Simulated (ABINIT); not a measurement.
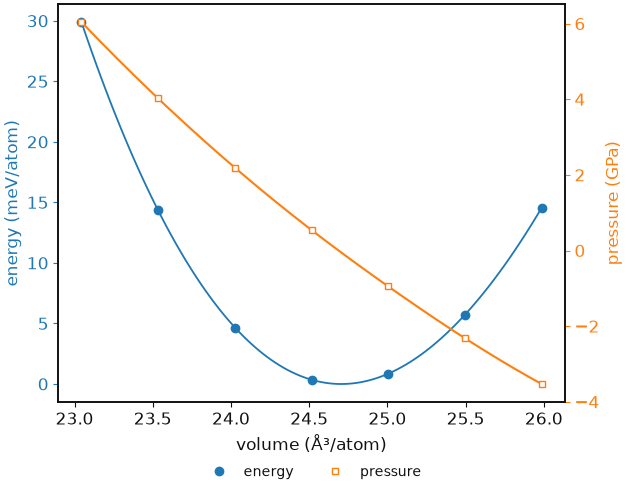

Figure. Energy and pressure against volume for YAs, space group Fm-3m (No. 225).

A third-order Birch–Murnaghan fit gives V0 = 24.70 Å³/atom, B0 = 76.4 GPa and B′ = 4.0. The energy is 29.88 meV/atom at volume 23.04 Å³/atom and 14.56 meV/atom at 25.99 Å³/atom; the lowest computed point is at volume 24.52 Å³/atom (0.36 meV/atom). The pressure falls from 6.04 GPa at volume 23.04 Å³/atom to −3.53 GPa at 25.99 Å³/atom, and changes sign near 24.69 Å³/atom.

Method: plane-wave DFT, no spin polarisation; energies at scaled volumes of the given cell, shape and fractions fixed, counted from the fit's minimum, third-order Birch-Murnaghan fit (ABINIT 10.8.3). Level: PBE.

k mesh 8×8×8; occupations Fermi–Dirac; smearing width 0.05 eV; potentials JTH PAW PBE v2.0; wave cutoff 435.4 eV; program settings ecut fine grid 870.764 eV.

Cell as given: a = 4.108 Å, b = 4.108 Å, c = 4.108 Å, α = 60.00°, β = 60.00°, γ = 60.00°; 2 atoms.

Keep in mind: pressures at fixed basis lie under the slope of the energies.

Cost: the PBE equation of state behind this (2 atoms in its input) took 1.8 min (wall time) on one thread of Arm Neoverse V1. Launch command: `abinit run.abi > log 2>&1`. The host was shared, so the time is rough.
